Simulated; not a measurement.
MgSi32 (cell charge +2, with a compensating background) (cell with a defect)

The calculation's input:

```
crystal:
  lattice:
    - [1.0e-10, -6.6706137337, 6.3650227274]
    - [-1.0e-10, 6.6706137337, 6.3650227274]
    - [-7.7025612697, -1.0e-10, -6.3650227274]
  atoms:
    - { symbol: Si, position: [0.4897988035, 0.3231321368, 0.75] }
    - { symbol: Si, position: [0.7397988035, 0.5731321368, 0.25] }
    - { symbol: Si, position: [0.1147988035, 0.4481321368, 0.5] }
    - { symbol: Si, position: [0.6147988035, 0.9481321368, 0.5] }
    - { symbol: Si, position: [0.9897988035, 0.8231321368, 0.75] }
    - { symbol: Si, position: [0.8647988035, 0.1981321368, 0.0] }
    - { symbol: Si, position: [0.3647988035, 0.6981321368, 0.0] }
    - { symbol: Si, position: [0.2397988035, 0.0731321368, 0.25] }
    - { symbol: Si, position: [0.6981321368, 0.3647988035, 0.5] }
    - { symbol: Si, position: [0.9481321368, 0.6147988035, 0.0] }
    - { symbol: Si, position: [0.3231321368, 0.4897988035, 0.25] }
    - { symbol: Si, position: [0.8231321368, 0.9897988035, 0.25] }
    - { symbol: Si, position: [0.1981321368, 0.8647988035, 0.5] }
    - { symbol: Si, position: [0.0731321368, 0.2397988035, 0.75] }
    - { symbol: Si, position: [0.5731321368, 0.7397988035, 0.75] }
    - { symbol: Si, position: [0.4481321368, 0.1147988035, 0.0] }
    - { symbol: Si, position: [0.6768678632, 0.5102011965, 0.75] }
    - { symbol: Si, position: [0.9268678632, 0.7602011965, 0.25] }
    - { symbol: Si, position: [0.3018678632, 0.6352011965, 0.5] }
    - { symbol: Si, position: [0.8018678632, 0.1352011965, 0.5] }
    - { symbol: Si, position: [0.1768678632, 0.0102011965, 0.75] }
    - { symbol: Si, position: [0.0518678632, 0.3852011965, 0.0] }
    - { symbol: Si, position: [0.5518678632, 0.8852011965, 0.0] }
    - { symbol: Si, position: [0.4268678632, 0.2602011965, 0.25] }
    - { symbol: Si, position: [0.8852011965, 0.5518678632, 0.5] }
    - { symbol: Si, position: [0.1352011965, 0.8018678632, 0.0] }
    - { symbol: Si, position: [0.5102011965, 0.6768678632, 0.25] }
    - { symbol: Si, position: [0.0102011965, 0.1768678632, 0.25] }
    - { symbol: Si, position: [0.3852011965, 0.0518678632, 0.5] }
    - { symbol: Si, position: [0.2602011965, 0.4268678632, 0.75] }
    - { symbol: Si, position: [0.7602011965, 0.9268678632, 0.75] }
    - { symbol: Si, position: [0.6352011965, 0.3018678632, 0.0] }
    - { symbol: Mg, position: [0.0053302795, -0.0044722335, 0.0004786588] }
total_charge: 2
basis:
  ecutwfc: 420
  xc_grid: 2
kpoints:
  mp_grid: { grid: [2, 2, 2], shift: [0.5, 0.5, 0.5] }
hamiltonian:
  xc: pbe
scf:
  occupations: { method: gaussian, width: 0.02 }
output:
  forces: true
  stress: false
  eigenvalues: true
  write_density: true
  write_potential: true
  elf: true
  volumetric_format: npy
relax:
  adjacent_minimum: "off"
  f_tol: 0.02
  max_steps: 60
```

Command:

```sh
dft run input.yaml --threads 4 --pin off --max-ram 8192MiB --backend cpu --events-out ev --progress --plain --runs-dir out
```

The fields are those of the relaxed geometry.

The calculation used an electronic-structure code, DFT PBE, scalar-relativistic, plane waves, PAW.

Core electrons are frozen (PAW), and the valence fields are smoothed inside the atomic spheres.

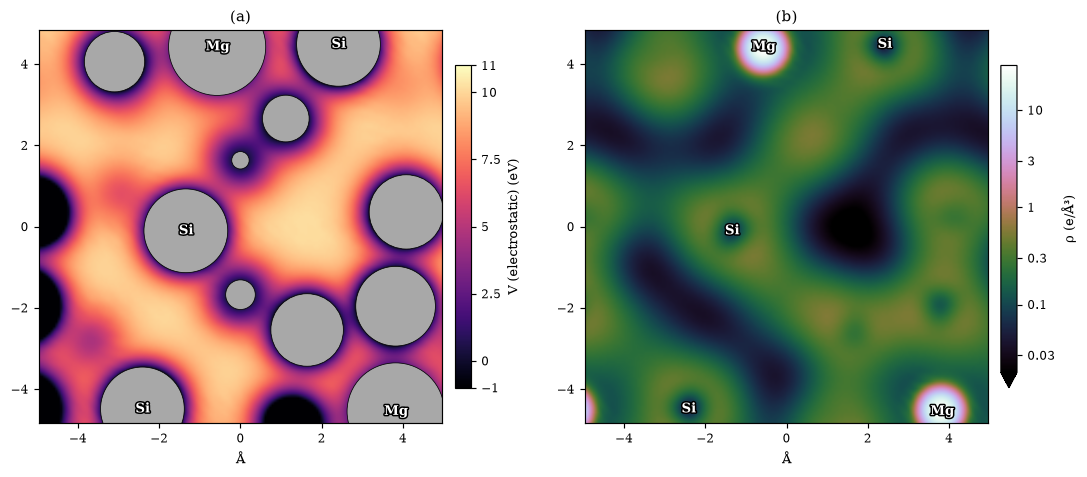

Figure 1. (a) electrostatic potential (local pseudopotential plus Hartree) felt by an electron; (b) valence pseudo-density on the (010) plane of the calculation cell. Grey discs cover the atomic cores in the potential map.

> Read the bonding off the picture.

The plane passes through Si and Mg nuclei.
Atoms just off the plane (Si, 0.3 Å away) can leave unmarked features too.
Mg–Si (2.99 Å): ρ is about 0.17 e/Å³ halfway, with its minimum of 0.12 e/Å³ about 1.1 Å from Mg.
Between the atoms the lowest density in this plane is 0.01 e/Å³.
Outside the cores the potential energy rises away from the atoms and is highest about 2.4 Å from the nearest atoms; its zero is arbitrary.

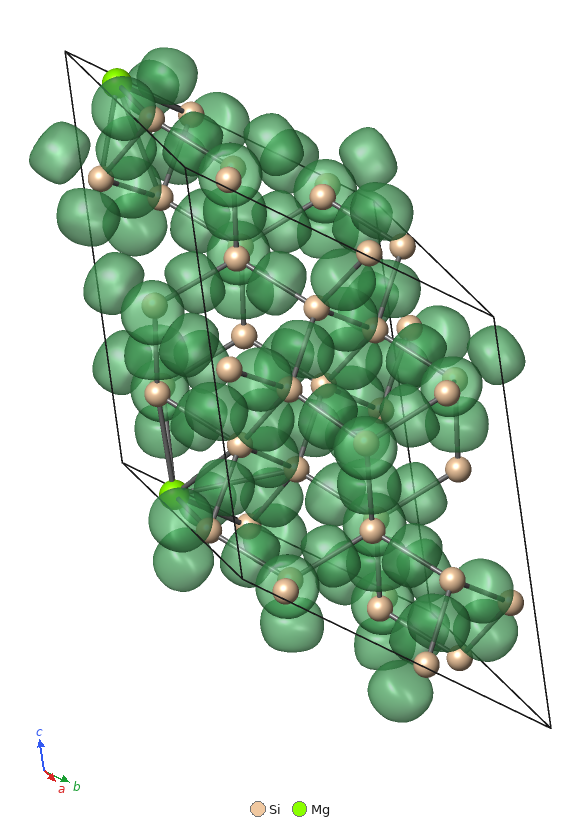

Figure 2. Isosurface of the electron localisation function at 0.75 (green), seen slightly off an axis. Core shells and regions of very low density are left out. Sticks mark near contacts.

> Identify the bonds, lone pairs and shells in this picture.

At this value the surface marks out 64 regions between bonded Si–Si atoms (shared pairs), counted in one cell of 33 atoms. Any copies at cell faces, edges or corners count once.


Si–Si (2.34 Å): the ELF peaks at about 0.95 between the atoms. Mg–Si (2.62 Å): the ELF peaks at about 0.60 in the valence shell of Si, 1.0 Å from its nucleus, and is about 0.50 at the midpoint.

> Does the calculation make it a metal, or give it a gap?

It is gapped, with a Kohn–Sham gap of 0.60 eV at the computed k-points (the band edges may lie off the mesh, which would make the gap smaller).

A run of the PBE relaxation behind this (33 atoms in its input) needed 2.9 min on 4 threads of Arm Neoverse V1, with a peak memory of 1.5 GiB. The host was shared, so the time is rough. The program was a development build.
